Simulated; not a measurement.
**InP: phonon calculation**

System: InP (Fm-3m, 2 atoms in the cell).
Method: DFT PBEsol, scalar-relativistic, plane waves, PAW, no spin polarisation.

The structure derives from an entry of the Crystallography Open Database. It belongs to a series of runs on one base structure; here: zone-centre phonons at 6 GPa. Figures and captions count atoms from 1; the log counts them from 0 in places.

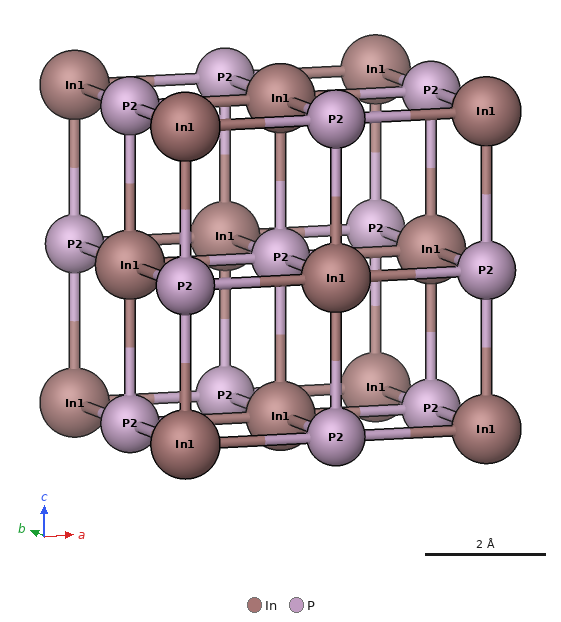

Fig. 1: The structure as given in the input (ball-and-stick view of the cell 4 times as large as that of the calculation, set on its symmetry axes, seen slightly off an axis; atoms are numbered from 1 in the order of the input). Near neighbours in the crystal (not all of them lie inside the picture): In has 6 P at 2.68 Å; P has 6 In at 2.68 Å.

## Summary

```csv
quantity,value
outcome,converged
space group (tolerance 0.01 Å),Fm-3m (225)
electrons treated,18
free energy,−6265.4994 eV
Fermi energy,10.664 eV
gap on the k-point mesh,none (metallic)
hardware,"1 thread of Arm Neoverse V1, 24 GiB of memory available, shared host"
wall time,40 s
peak memory,0.67 GiB
```

Results are sensitive to the k-point mesh.

## The input
```yaml
crystal:
  lattice:
    - [0.0, 2.6754591848, 2.6754591848]
    - [2.6754591848, 0.0, 2.6754591848]
    - [2.6754591848, 2.6754591848, 0.0]
  atoms:
    - { symbol: In, position: [0.0, 0.0, 0.0] }
    - { symbol: P, position: [0.5, 0.5, 0.5] }
basis:
  ecutwfc: 420
kpoints:
  mp_grid: { grid: [14, 14, 14] }
hamiltonian:
  xc: pbesol
scf:
  occupations: { method: fermi_dirac, width: 0.15 }
output:
  eigenvalues: true
phonons:
  method: dfpt
  eigenvectors: true
```

Launch command:
```bash
dft run input.yaml --threads 1 --pin off --max-ram 3072MiB --backend cpu --events-out ev --progress --plain --runs-dir out
```

## The program's output
```
Engine: dft, aarch64-unknown-linux-gnu
Pseudopotentials: kind: paw
Pseudopotential: In, paw, valence charge 13, recommended cutoff 420 eV (normal), In.paw
Pseudopotential: P, paw, valence charge 5, recommended cutoff 420 eV (normal), P.paw
Functional definition: PBEsol
  exchange = pbesol_x
  correlation = pbesol_c
Crystal: 2 atoms, lattice volume = 38.302 Å³
Basis set: ecut = 420 eV, 725 PW (Γ), exchange–correlation on 54×54×54 points (8 copies of the dense FFT grid, shifted against one another)
Bands: 13, of which v1, the nominal top of the filled ones, is band 9 counted from 1 (8 counted from 0)
Symmetry: 48 space group operations
k-points: 244 of 2744 (irreducible under 8 space group operations, time reversal used)
Non-local potential: In, projectors of the file, l = 0: 2, l = 1: 2, l = 2: 2, l = 3: 2
Non-local potential: P, projectors of the file, l = 0: 2, l = 1: 2, l = 2: 2
PAW form: soft (Blöchl's): semilocal exchange-correlation on the pseudo side does not see the compensation charge
PAW frozen core: In, regenerated for the run's functional, and the local potential with it (the file was generated under x = pbe(κ = 0.804, μ = 0.2195149727645171), c = pbe(β = 0.06672455060314922))
PAW frozen core: P, regenerated for the run's functional, and the local potential with it (the file was generated under x = pbe(κ = 0.804, μ = 0.2195149727645171), c = pbe(β = 0.06672455060314922))
PAW one-centre angular grid: In, 590 points (default); XC on 64 Gauss nodes
PAW one-centre angular grid: P, 110 points (default); XC on 64 Gauss nodes
Initial density: superposition of atomic densities (neutral atoms: chi_scale 0, normalization atom), corrected by the library's trained network
Initial wavefunctions: pseudopotential atomic-orbital guess
Functional: x = pbesol(κ = 0.804, μ = 0.12345679012345678), c = pbesol(β = 0.046)
SCF iter   1: F=—  HF=-6265.509683 eV  |F-HF|=—  |Δ(HF+E_count)|=         —  Δρ=6.66e-3  dr2=2.58e-2  ethr=1.77e-3  ⟨swp⟩=5.6  Hψ=19715  notcnv=0
preconditioner: auto → Kerker (q_TF=auto, 2.406 Å⁻¹)  [metal: Δε(μ)=0.003 eV  Ē_g=15.163 eV  σ=0.150 eV  W_gap=0.00  n_scr=14 (ndim 8)  ℏωp=25.5 eV  f_vac=0.000  D(μ)=0.87/eV (n_scr^D=0)]
SCF iter   2: F=—  HF=-6265.502085 eV  |F-HF|=—  |Δ(HF+E_count)|=   7.60e-3  Δρ=4.12e-3  dr2=8.37e-3  ethr=1.43e-4  ⟨swp⟩=1.1  Hψ=5150  notcnv=0
SCF iter   3: F=—  HF=-6265.499569 eV  |F-HF|=—  |Δ(HF+E_count)|=   2.52e-3  Δρ=1.54e-3  dr2=5.39e-4  ethr=4.65e-5  ⟨swp⟩=2.0  Hψ=5402  notcnv=0
SCF iter   4: F=—  HF=-6265.499387 eV  |F-HF|=—  |Δ(HF+E_count)|=   1.82e-4  Δρ=6.55e-4  dr2=9.96e-5  ethr=2.99e-6  ⟨swp⟩=2.0  Hψ=4788  notcnv=0
SCF iter   5: F=—  HF=-6265.499387 eV  |F-HF|=—  |Δ(HF+E_count)|=   1.98e-7  Δρ=2.86e-4  dr2=2.25e-5  ethr=5.54e-7  ⟨swp⟩=2.0  Hψ=5294  notcnv=0
SCF iter   6: F=—  HF=-6265.499378 eV  |F-HF|=—  |Δ(HF+E_count)|=   8.69e-6  Δρ=9.11e-5  dr2=2.58e-6  ethr=1.25e-7  ⟨swp⟩=2.0  Hψ=4649  notcnv=0
SCF iter   7: F=—  HF=-6265.499379 eV  |F-HF|=—  |Δ(HF+E_count)|=   1.07e-6  Δρ=1.74e-5  dr2=9.98e-8  ethr=1.43e-8  ⟨swp⟩=2.0  Hψ=4738  notcnv=0
SCF iter   8: F=—  HF=-6265.499379 eV  |F-HF|=—  |Δ(HF+E_count)|=   3.81e-7  Δρ=1.97e-6  dr2=1.13e-9  ethr=5.54e-10  ⟨swp⟩=2.1  Hψ=5299  notcnv=0
SCF iter   9: F=-6265.499379 eV  HF=-6265.499379 eV  |F-HF|=6.37e-12  |Δ(HF+E_count)|=  5.34e-10  Δρ=1.62e-7  dr2=8.57e-12  ethr=1.00e-12  ⟨swp⟩=7.7  Hψ=22001  notcnv=0
SCF 1 converged in 9 iterations: F = -6265.499379 eV  dr2 = 8.57e-12
  Residual-converged pass: ⟨swp⟩=1.1  Hψ=4163  notcnv=0  max |occ|·‖R‖ = 7.1e-9 eV (tolerance 1.0e-8 eV)  dr2=8.57e-12  dr2_onsite=1.37e-12  max |Δocc| = 4.1e-11
  greatest PAW one-centre occupation: 0.982 electrons in one spin orbital (limit 2), on the In atom at site 0 (counted from 0), in its partial waves of l = 2
DFPT response loops at Γ: preconditioner auto → Kerker (q_TF=auto, 2.406 Å⁻¹) (partly filled bands, converged f_vac=0.000); β = 1.00, the filter's whole step (`scf.mixing.beta` (0.50) is not read by the response loops under this deck's `scf.mixing.preconditioner`; to damp them name `kerker` or `kerker_dos`, under which they read `scf.mixing.beta`, and type it under 1.00, their step now; both keys bind the ground state too); Broyden in place of MSR1
SCF converged after 9 iterations
Free energy (F): -6265.499379 eV
Harris-Foulkes:  -6265.499379 eV  (|F-HF|=6.37e-12)
Internal energy: -6265.435999 eV  (E = F + TS)
E sigma→0 (E₀):  -6265.467689 eV
Entropy (-TS):   -0.063379 eV (-31.690 meV/atom)
Fermi energy:    10.663940 eV
--- Per-component energies (eV) ---
  E_band       = 8.906447
  E_kinetic    = 315.548001
  E_local      = -1129.058181  (includes V_loc(G=0)·N_el)
  E_nonlocal   = 403.349608
  E_hartree    = 446.244363
  E_xc         = -275.504533
  E_vxc        = -162.006646  (∫ρ·V_xc dr)
  E_paw        = -4638.882632  (= ΣΔE_a)
  E_vpaw       = -311.415208  (= ΣTr[D̂ρ^β])
  E_aug_tail   = 0.000028  (compensation charges beyond the density's cutoff)
  E_ewald      = -1387.414652
  E_core_change = 0.281999  (= ΣΔE_core)
  E_smearing   = -0.063379  (= −TS)
  E_closure    = 0.000000  (closes the sum)
  Σ components = -6265.499379   (vs F -6265.499379, Δ=0.00e0)
--- Band table (eV; the first three rows and the last of 244) ---
  k-point 0: bands = ["-3.6685", "-3.6685", "-3.6387", "-3.6387", "-3.6387", "-2.2150", "10.2742", "10.2742", "10.2742", "11.9806", "17.6855", "17.6855", "17.6855"]
  k-point 1: bands = ["-3.6718", "-3.6718", "-3.6393", "-3.6342", "-3.6342", "-2.1433", "9.5592", "10.2875", "10.2875", "12.5802", "17.2323", "17.6796", "17.6796"]
  k-point 2: bands = ["-3.6835", "-3.6835", "-3.6415", "-3.6190", "-3.6190", "-1.9291", "8.3291", "10.3300", "10.3300", "13.3896", "16.6436", "17.1682", "17.1682"]
  k-point 243: bands = ["-4.0168", "-3.6723", "-3.6349", "-3.5806", "-3.4763", "1.7603", "5.5868", "5.8770", "6.4932", "12.9558", "15.9193", "16.6572", "18.0975"]
--- Phonons (Γ-DFPT): 2 representative perturbations + reference, on 244 of 2744 k-points (Σ response iterations 6) ---
  k mesh reduced under 8 symmetry operations, with k and −k counted as one. Each operation leaves every solved perturbation unchanged. A smaller set is not used because it would not reduce the number of displacements times k-points to solve
  ASR residual: 6.985e-5 → 0.000e0 eV/Å²; symmetrization residual: 8.687e-6 eV/Å²
  ASR residual per site (eV/Å²): 5.58e-5 6.99e-5
  Γ frequencies (cm⁻¹): 0.00 0.00 0.00 206.05 206.05 206.05
  non-analytic LO–TO correction: not included (Born effective charges unavailable; polar crystals: no LO–TO splitting at Γ)
```

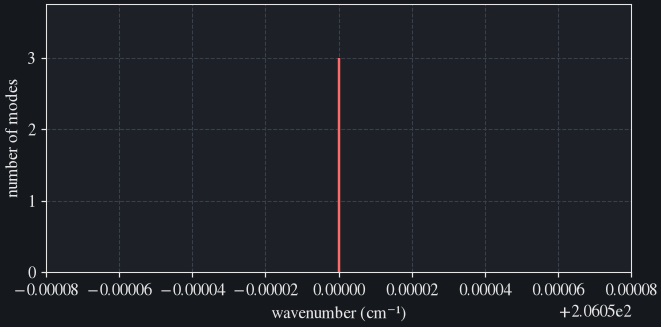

Fig. 2: Optical phonons at the zone centre (no LO–TO term); neighbouring modes closer than 3 cm⁻¹ are counted in one stick. 3 modes from 206 to 206 cm⁻¹, none imaginary.
